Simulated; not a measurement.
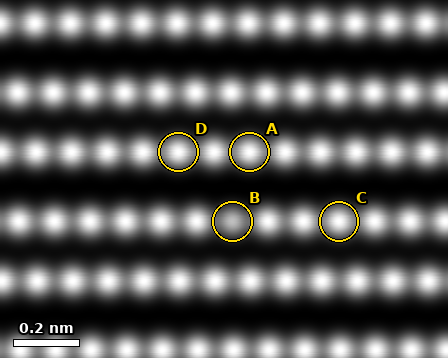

Z-contrast image of Cu (Cmcm, No. 63) along [102]. Simulated incoherent Z contrast: every atom adds Z^1.8 spread by a probe of 0.79 Å full width; channelling and multiple scattering are left out. The probe carries 25 % of its weight in a tail 2.5 times as wide. A slight drift was added.

The sample is 4 repeats (22.4 Å) thick. One point defect was put into the perfect crystal, without relaxing the atoms around it. Brightness is counted from the darkest point of the image. Host structure: coordinates from a relaxation with DFT PBE, scalar-relativistic, plane waves, PAW.

Question: Which ringed column holds the defect, and does it scatter more or less than its equals?

Answer: B; it scatters less. The column holds 4 atoms (Cu) through the sample, and one Cu atom is missing, so its peak drops to about 75 % of that of its equals.

The PBE cell relaxation behind this (2 atoms in its input) needed 3.9 min on one thread (processor not recorded). The program was a development build.
